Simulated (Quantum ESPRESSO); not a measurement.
## Single-point calculation of Rh (part 2 of 3)

The same run, continued: Rh (2 atoms in the cell); Kohn-Sham DFT of a periodic cell, r2SCAN, SG15 PBE 1.2, no spin polarisation (Quantum ESPRESSO 7.5); cutoff 952.4 eV, 7×7×4 k-mesh, fermi-dirac of 0.05 eV. The structure derives from a Materials Project entry. The volume is scaled by 1.04.

Geometry of the input (Å; fractional positions):
```
2.7669  0.0000  0.0000
-1.3835  2.3962  0.0000
0.0000  0.0000  4.4868
Rh 0.3333  0.6667  0.2500
Rh 0.6667  0.3333  0.7500
```

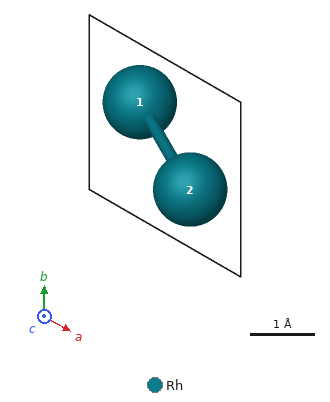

Fig. 1: The input geometry (ball-and-stick view of the cell of the calculation, along the c axis; atoms are numbered from 1 in the order of the input). An atom can appear more than once, as a periodic image.

The program's output, continued:
```
   -60.5476 -60.5475 -27.3415 -27.3414 -27.1483 -27.1483 -27.1187 -27.1186
    15.5613  15.5613  17.2600  17.2601  18.1087  18.1088  18.4156  18.4156
    20.4536  20.4536  20.9357  20.9357  36.5284  36.5284  38.6628  38.6628
    41.2406

          k = 0.0000 0.1650-0.1542 (  1963 PWs)   bands (ev):

   -60.5754 -60.5196 -27.5080 -27.2050 -27.1860 -27.1535 -27.0838 -27.0773
    14.3799  15.7610  17.5984  17.7550  17.8799  18.3402  18.7784  18.8900
    19.5707  19.7786  21.0400  22.6979  32.0560  37.5281  39.3735  39.9494
    41.2350

          k = 0.0000 0.3299 0.0000 (  1974 PWs)   bands (ev):

   -60.5537 -60.4953 -27.4823 -27.4095 -27.3250 -27.2244 -27.1026 -27.0794
    15.2431  15.8503  16.8446  17.5775  18.2289  18.3309  18.8233  19.8860
    19.9944  20.1883  21.3823  27.9279  29.1596  33.0070  37.2357  38.3676
    40.3733

          k = 0.0000 0.3299 0.1542 (  1975 PWs)   bands (ev):

   -60.5452 -60.5039 -27.5009 -27.3793 -27.3133 -27.2067 -27.1206 -27.1031
    15.3291  16.0885  16.8078  17.3436  18.0810  18.5691  19.2016  19.8536
    20.1115  20.2128  21.1392  24.6973  32.7044  33.7504  37.1526  38.2097
    39.6590

          k = 0.0000 0.3299-0.3083 (  1992 PWs)   bands (ev):

   -60.5246 -60.5245 -27.4605 -27.4605 -27.1880 -27.1880 -27.1638 -27.1637
    15.8047  15.8047  16.9207  16.9207  18.7301  18.7301  19.1832  19.1832
    20.5978  20.5979  21.8215  21.8215  34.9547  34.9548  37.4035  37.4035
    40.7433

          k = 0.0000 0.3299-0.1542 (  1975 PWs)   bands (ev):

   -60.5452 -60.5039 -27.5009 -27.3793 -27.3133 -27.2067 -27.1206 -27.1031
    15.3291  16.0885  16.8079  17.3436  18.0810  18.5691  19.2016  19.8536
    20.1115  20.2128  21.1392  24.6973  32.7044  33.7504  37.1526  38.2097
    39.6590

          k = 0.0000 0.4949 0.0000 (  1980 PWs)   bands (ev):

   -60.5230 -60.4892 -27.5588 -27.4682 -27.3776 -27.2680 -27.1458 -27.1306
    15.3249  15.7597  15.9222  17.9689  18.4735  18.7032  18.8285  21.0947
    21.3501  21.4642  22.6497  27.3995  30.7272  31.0109  34.7438  35.9759
    36.0101

          k = 0.0000 0.4949 0.1542 (  1992 PWs)   bands (ev):

   -60.5181 -60.4942 -27.5942 -27.5197 -27.2929 -27.2481 -27.1509 -27.1418
    15.1760  15.5471  16.7253  16.8943  18.3563  19.0025  20.6696  20.7513
    21.1772  21.4262  22.1126  25.8002  29.9487  31.9549  35.7632  35.9330
    37.9513

          k = 0.0000 0.4949-0.3083 (  1992 PWs)   bands (ev):

   -60.5062 -60.5061 -27.5896 -27.5896 -27.1997 -27.1996 -27.1838 -27.1838
    15.3607  15.3607  16.5616  16.5617  19.4003  19.4003  20.4572  20.4573
    21.2996  21.2997  23.1958  23.1959  30.7539  30.7540  37.9214  37.9215
    38.7175

          k = 0.0000 0.4949-0.1542 (  1992 PWs)   bands (ev):

   -60.5181 -60.4942 -27.5942 -27.5197 -27.2929 -27.2481 -27.1509 -27.1418
    15.1760  15.5471  16.7254  16.8942  18.3563  19.0025  20.6696  20.7513
    21.1771  21.4262  22.1126  25.8002  29.9486  31.9549  35.7631  35.9330
    37.9513

          k = 0.1429 0.0825 0.0000 (  1980 PWs)   bands (ev):

   -60.5869 -60.5079 -27.5776 -27.2238 -27.1678 -27.1401 -27.0692 -27.0318
    13.8399  15.5847  17.5041  18.3135  18.4514  18.6133  18.7055  18.8743
    19.0345  19.4585  21.1952  24.5578  29.0571  37.6602  40.0726  40.6917
    40.8370

          k = 0.1429 0.0825 0.1542 (  1963 PWs)   bands (ev):

   -60.5754 -60.5196 -27.5080 -27.2050 -27.1860 -27.1535 -27.0838 -27.0773
    14.3799  15.7610  17.5984  17.7550  17.8799  18.3402  18.7784  18.8900
    19.5707  19.7786  21.0400  22.6979  32.0560  37.5281  39.3735  39.9494
    41.2349

          k = 0.1429 0.0825-0.3083 (  1984 PWs)   bands (ev):

   -60.5476 -60.5475 -27.3415 -27.3414 -27.1483 -27.1483 -27.1187 -27.1186
    15.5613  15.5613  17.2600  17.2601  18.1087  18.1088  18.4156  18.4156
    20.4536  20.4536  20.9357  20.9357  36.5284  36.5284  38.6628  38.6628
    41.2407

          k = 0.1429 0.0825-0.1542 (  1963 PWs)   bands (ev):

   -60.5754 -60.5196 -27.5080 -27.2050 -27.1860 -27.1535 -27.0838 -27.0773
    14.3799  15.7610  17.5984  17.7550  17.8799  18.3402  18.7784  18.8900
    19.5707  19.7787  21.0400  22.6979  32.0560  37.5281  39.3734  39.9495
    41.2349

          k = 0.1429 0.2474 0.0000 (  1993 PWs)   bands (ev):

   -60.5633 -60.4985 -27.5111 -27.3302 -27.3007 -27.1909 -27.1131 -27.0639
    14.9898  16.1844  16.9628  17.3331  18.1947  18.1998  19.0691  19.1655
    19.6609  20.1829  21.2575  27.0624  29.1412  35.7131  35.7544  39.4154
    41.1123

          k = 0.1429 0.2474 0.1542 (  1990 PWs)   bands (ev):

   -60.5538 -60.5080 -27.4868 -27.3264 -27.2813 -27.2000 -27.1286 -27.0881
    15.3253  16.4362  16.9640  17.1029  17.9048  18.3143  18.7100  19.4536
    20.0749  20.1278  21.1385  24.2633  32.6189  36.1792  36.4052  38.5261
    39.7161

          k = 0.1429 0.2474-0.3083 (  1970 PWs)   bands (ev):

   -60.5310 -60.5309 -27.4115 -27.4115 -27.1965 -27.1965 -27.1483 -27.1482
    16.1221  16.1222  17.0862  17.0862  17.7564  17.7565  19.0566  19.0566
    20.6587  20.6587  21.6093  21.6093  36.9353  36.9353  37.6110  37.6110
    38.0781

          k = 0.1429 0.2474-0.1542 (  1990 PWs)   bands (ev):

   -60.5538 -60.5080 -27.4868 -27.3264 -27.2813 -27.2000 -27.1286 -27.0881
    15.3253  16.4362  16.9640  17.1029  17.9048  18.3143  18.7100  19.4536
    20.0749  20.1278  21.1385  24.2633  32.6189  36.1792  36.4052  38.5261
    39.7161

          k = 0.1429 0.4124 0.0000 (  1981 PWs)   bands (ev):

   -60.5306 -60.4899 -27.4830 -27.4215 -27.4060 -27.2752 -27.1675 -27.1259
    15.9799  16.0821  16.2483  17.5128  17.8357  18.5664  18.6584  20.0581
    20.9882  21.2826  22.2465  29.5955  30.2803  30.8131  33.2962  37.2975
    38.4727

          k = 0.1429 0.4124 0.1542 (  1995 PWs)   bands (ev):

   -60.5246 -60.4958 -27.5297 -27.4685 -27.3112 -27.2630 -27.1883 -27.1175
    15.6730  16.2578  16.5425  17.2487  17.9690  18.6255  19.0372  20.1021
    20.6201  21.2907  22.4290  26.1919  31.3690  33.6633  34.1151  36.0059
    37.9057

          k = 0.1429 0.4124-0.3083 (  1990 PWs)   bands (ev):

   -60.5103 -60.5102 -27.5275 -27.5275 -27.2551 -27.2551 -27.1560 -27.1560
    15.8434  15.8435  16.9915  16.9915  18.5360  18.5361  19.2540  19.2540
    21.3441  21.3441  23.3226  23.3227  32.9530  32.9530  36.1619  36.1620
    38.3383

          k = 0.1429 0.4124-0.1542 (  1995 PWs)   bands (ev):

   -60.5246 -60.4958 -27.5297 -27.4685 -27.3112 -27.2630 -27.1883 -27.1175
    15.6729  16.2578  16.5426  17.2487  17.9690  18.6255  19.0372  20.1021
    20.6201  21.2907  22.4290  26.1919  31.3690  33.6633  34.1151  36.0059
    37.9057

          k = 0.1429 0.5774 0.0000 (  1997 PWs)   bands (ev):

   -60.5124 -60.4896 -27.5555 -27.4644 -27.3346 -27.3195 -27.1898 -27.1781
    15.7008  15.8460  16.1400  17.8143  18.3189  18.3552  18.9322  21.0993
    21.2824  21.2869  24.6929  26.3527  31.8047  32.0718  32.4955  35.1829
    35.7650

          k = 0.1429 0.5774 0.1542 (  1982 PWs)   bands (ev):

   -60.5091 -60.4929 -27.5833 -27.5167 -27.3337 -27.2364 -27.2266 -27.1432
    15.4356  15.9317  16.8568  17.0054  17.7136  19.3097  19.5585  20.4963
    21.0771  21.4676  24.7083  26.1025  30.7764  30.8753  33.1317  36.8428
    37.5221

          k = 0.1429 0.5774-0.3083 (  2000 PWs)   bands (ev):

   -60.5010 -60.5010 -27.5828 -27.5827 -27.2837 -27.2836 -27.1527 -27.1526
    15.6637  15.6637  16.7648  16.7648  18.7216  18.7216  20.0634  20.0634
    21.2491  21.2491  25.2845  25.2846  30.0252  30.0252  35.3548  35.3549
    38.9285

          k = 0.1429 0.5774-0.1542 (  1982 PWs)   bands (ev):

   -60.5091 -60.4929 -27.5833 -27.5167 -27.3337 -27.2364 -27.2266 -27.1432
    15.4356  15.9317  16.8568  17.0054  17.7136  19.3097  19.5585  20.4963
    21.0771  21.4676  24.7083  26.1025  30.7764  30.8753  33.1317  36.8428
    37.5221

          k = 0.1429-0.4124 0.0000 (  1981 PWs)   bands (ev):

   -60.5306 -60.4899 -27.4830 -27.4215 -27.4060 -27.2752 -27.1675 -27.1259
    15.9799  16.0821  16.2483  17.5128  17.8357  18.5664  18.6584  20.0581
    20.9882  21.2826  22.2465  29.5955  30.2803  30.8131  33.2962  37.2975
    38.4725

          k = 0.1429-0.4124 0.1542 (  1995 PWs)   bands (ev):

   -60.5246 -60.4958 -27.5297 -27.4685 -27.3112 -27.2630 -27.1883 -27.1175
    15.6729  16.2578  16.5426  17.2487  17.9690  18.6255  19.0372  20.1021
    20.6201  21.2907  22.4290  26.1919  31.3690  33.6633  34.1151  36.0059
    37.9057

          k = 0.1429-0.4124-0.3083 (  1990 PWs)   bands (ev):

   -60.5103 -60.5102 -27.5275 -27.5275 -27.2551 -27.2551 -27.1560 -27.1560
    15.8434  15.8435  16.9915  16.9915  18.5360  18.5361  19.2540  19.2540
    21.3441  21.3441  23.3226  23.3227  32.9530  32.9530  36.1619  36.1620
    38.3383

          k = 0.1429-0.4124-0.1542 (  1995 PWs)   bands (ev):

   -60.5246 -60.4958 -27.5297 -27.4685 -27.3112 -27.2630 -27.1883 -27.1175
    15.6730  16.2578  16.5425  17.2487  17.9690  18.6255  19.0372  20.1021
    20.6201  21.2907  22.4290  26.1919  31.3690  33.6633  34.1151  36.0059
    37.9057

          k = 0.1429-0.2474 0.0000 (  1993 PWs)   bands (ev):

   -60.5633 -60.4985 -27.5111 -27.3302 -27.3007 -27.1909 -27.1131 -27.0639
    14.9898  16.1844  16.9628  17.3331  18.1947  18.1998  19.0691  19.1655
    19.6609  20.1829  21.2575  27.0624  29.1412  35.7131  35.7544  39.4154
    41.1123

          k = 0.1429-0.2474 0.1542 (  1990 PWs)   bands (ev):

   -60.5538 -60.5080 -27.4868 -27.3264 -27.2813 -27.2000 -27.1286 -27.0881
    15.3253  16.4362  16.9640  17.1029  17.9048  18.3143  18.7100  19.4536
    20.0749  20.1278  21.1385  24.2633  32.6189  36.1792  36.4052  38.5261
    39.7161

          k = 0.1429-0.2474-0.3083 (  1970 PWs)   bands (ev):

   -60.5310 -60.5309 -27.4115 -27.4115 -27.1965 -27.1965 -27.1483 -27.1482
    16.1221  16.1222  17.0862  17.0862  17.7564  17.7565  19.0566  19.0566
    20.6587  20.6587  21.6093  21.6093  36.9353  36.9353  37.6110  37.6110
    38.0781

          k = 0.1429-0.2474-0.1542 (  1990 PWs)   bands (ev):

   -60.5538 -60.5080 -27.4868 -27.3264 -27.2813 -27.2000 -27.1286 -27.0881
    15.3253  16.4362  16.9640  17.1029  17.9048  18.3143  18.7100  19.4536
    20.0749  20.1278  21.1385  24.2633  32.6189  36.1792  36.4052  38.5261
    39.7161

          k = 0.1429-0.0825 0.0000 (  1980 PWs)   bands (ev):

   -60.5869 -60.5079 -27.5776 -27.2238 -27.1678 -27.1401 -27.0692 -27.0318
    13.8399  15.5847  17.5041  18.3135  18.4514  18.6133  18.7055  18.8743
    19.0345  19.4585  21.1952  24.5578  29.0571  37.6602  40.0726  40.6919
    40.8370

          k = 0.1429-0.0825 0.1542 (  1963 PWs)   bands (ev):

   -60.5754 -60.5196 -27.5080 -27.2050 -27.1860 -27.1535 -27.0838 -27.0773
    14.3799  15.7610  17.5984  17.7550  17.8799  18.3402  18.7784  18.8900
    19.5707  19.7787  21.0400  22.6979  32.0560  37.5281  39.3734  39.9495
    41.2349

          k = 0.1429-0.0825-0.3083 (  1984 PWs)   bands (ev):

   -60.5476 -60.5475 -27.3415 -27.3414 -27.1483 -27.1483 -27.1187 -27.1186
    15.5613  15.5613  17.2600  17.2601  18.1087  18.1088  18.4156  18.4156
    20.4536  20.4536  20.9357  20.9357  36.5284  36.5284  38.6628  38.6628
    41.2406

          k = 0.1429-0.0825-0.1542 (  1963 PWs)   bands (ev):

   -60.5754 -60.5196 -27.5080 -27.2050 -27.1860 -27.1535 -27.0838 -27.0773
    14.3799  15.7610  17.5984  17.7550  17.8799  18.3402  18.7784  18.8900
    19.5707  19.7786  21.0400  22.6979  32.0560  37.5281  39.3735  39.9494
    41.2349

          k = 0.2857 0.1650 0.0000 (  1974 PWs)   bands (ev):

   -60.5537 -60.4953 -27.4823 -27.4095 -27.3250 -27.2244 -27.1026 -27.0794
    15.2431  15.8503  16.8446  17.5775  18.2289  18.3309  18.8233  19.8860
    19.9944  20.1883  21.3823  27.9279  29.1596  33.0070  37.2357  38.3676
    40.3734

          k = 0.2857 0.1650 0.1542 (  1975 PWs)   bands (ev):

   -60.5452 -60.5039 -27.5009 -27.3793 -27.3133 -27.2067 -27.1206 -27.1031
    15.3291  16.0885  16.8079  17.3436  18.0810  18.5691  19.2016  19.8536
    20.1115  20.2128  21.1392  24.6973  32.7044  33.7504  37.1526  38.2097
    39.6590

          k = 0.2857 0.1650-0.3083 (  1992 PWs)   bands (ev):

   -60.5246 -60.5245 -27.4605 -27.4605 -27.1880 -27.1880 -27.1638 -27.1637
    15.8047  15.8047  16.9207  16.9207  18.7301  18.7301  19.1832  19.1832
    20.5978  20.5979  21.8215  21.8215  34.9547  34.9548  37.4035  37.4035
    40.7433

          k = 0.2857 0.1650-0.1542 (  1975 PWs)   bands (ev):

   -60.5452 -60.5039 -27.5009 -27.3793 -27.3133 -27.2067 -27.1206 -27.1031
    15.3291  16.0885  16.8078  17.3436  18.0810  18.5691  19.2016  19.8536
    20.1115  20.2128  21.1392  24.6973  32.7044  33.7504  37.1526  38.2097
    39.6589

          k = 0.2857 0.3299 0.0000 (  1981 PWs)   bands (ev):

   -60.5306 -60.4899 -27.4830 -27.4215 -27.4060 -27.2752 -27.1675 -27.1259
    15.9799  16.0821  16.2483  17.5128  17.8357  18.5664  18.6584  20.0581
    20.9882  21.2826  22.2465  29.5955  30.2803  30.8131  33.2962  37.2975
    38.4725

          k = 0.2857 0.3299 0.1542 (  1995 PWs)   bands (ev):

   -60.5246 -60.4958 -27.5297 -27.4685 -27.3112 -27.2630 -27.1883 -27.1175
    15.6729  16.2578  16.5426  17.2487  17.9690  18.6255  19.0372  20.1021
    20.6201  21.2907  22.4290  26.1919  31.3690  33.6633  34.1151  36.0059
    37.9057

          k = 0.2857 0.3299-0.3083 (  1990 PWs)   bands (ev):

   -60.5103 -60.5102 -27.5275 -27.5275 -27.2551 -27.2551 -27.1560 -27.1560
    15.8434  15.8435  16.9915  16.9915  18.5360  18.5361  19.2540  19.2540
    21.3441  21.3441  23.3226  23.3227  32.9530  32.9530  36.1619  36.1620
    38.3383

          k = 0.2857 0.3299-0.1542 (  1995 PWs)   bands (ev):

   -60.5246 -60.4958 -27.5297 -27.4685 -27.3112 -27.2630 -27.1883 -27.1175
    15.6730  16.2578  16.5425  17.2487  17.9690  18.6255  19.0372  20.1021
    20.6201  21.2907  22.4290  26.1919  31.3690  33.6633  34.1151  36.0059
    37.9057

          k = 0.2857 0.4949 0.0000 (  1991 PWs)   bands (ev):

   -60.5067 -60.4908 -27.4993 -27.4383 -27.3627 -27.3087 -27.2769 -27.1992
    15.9132  16.5082  16.6859  17.3477  17.7229  18.1842  19.0744  20.4360
    21.1039  21.2396  25.1036  28.4517  28.9659  32.4807  33.3791  36.8285
    36.9024

          k = 0.2857 0.4949 0.1542 (  1986 PWs)   bands (ev):

   -60.5044 -60.4931 -27.5044 -27.5009 -27.3962 -27.3121 -27.2153 -27.1542
    16.0567  16.4593  16.9310  16.9646  17.8978  18.2549  19.0320  20.2317
    20.6826  21.3999  25.5487  28.2628  29.8397  30.6764  33.7317  33.9753
    37.1871

          k = 0.2857 0.4949-0.3083 (  1980 PWs)   bands (ev):

   -60.4988 -60.4987 -27.5321 -27.5321 -27.3664 -27.3663 -27.1421 -27.1421
    16.2247  16.2247  17.1689  17.1689  18.0101  18.0101  19.2052  19.2053
    21.2490  21.2491  26.6938  26.6938  31.6225  31.6225  31.7503  31.7504
    40.2693

          k = 0.2857 0.4949-0.1542 (  1986 PWs)   bands (ev):

   -60.5044 -60.4931 -27.5044 -27.5009 -27.3962 -27.3121 -27.2153 -27.1542
    16.0567  16.4593  16.9310  16.9646  17.8978  18.2549  19.0320  20.2317
    20.6826  21.3999  25.5487  28.2628  29.8397  30.6764  33.7317  33.9753
    37.1872

          k = 0.2857 0.6598 0.0000 (  1991 PWs)   bands (ev):

   -60.5067 -60.4908 -27.4993 -27.4383 -27.3627 -27.3087 -27.2769 -27.1992
    15.9132  16.5082  16.6859  17.3477  17.7229  18.1842  19.0744  20.4360
    21.1039  21.2396  25.1036  28.4517  28.9659  32.4807  33.3791  36.8287
    36.8970

          k = 0.2857 0.6598 0.1542 (  1986 PWs)   bands (ev):

   -60.5044 -60.4931 -27.5044 -27.5009 -27.3962 -27.3121 -27.2153 -27.1542
    16.0567  16.4593  16.9310  16.9646  17.8978  18.2549  19.0320  20.2317
    20.6826  21.3999  25.5487  28.2628  29.8397  30.6764  33.7317  33.9753
    37.1872

          k = 0.2857 0.6598-0.3083 (  1980 PWs)   bands (ev):
```

Cost: the r2SCAN single point behind this (2 atoms in its input) took 60 s (wall time) on 2 MPI ranks of Intel Xeon 6975P-C (Granite Rapids). Command: `OMP_NUM_THREADS=1 mpirun -n 2 pw.x -nk 2 -in pw.in > pw.out`. The host was shared, so the time is rough.
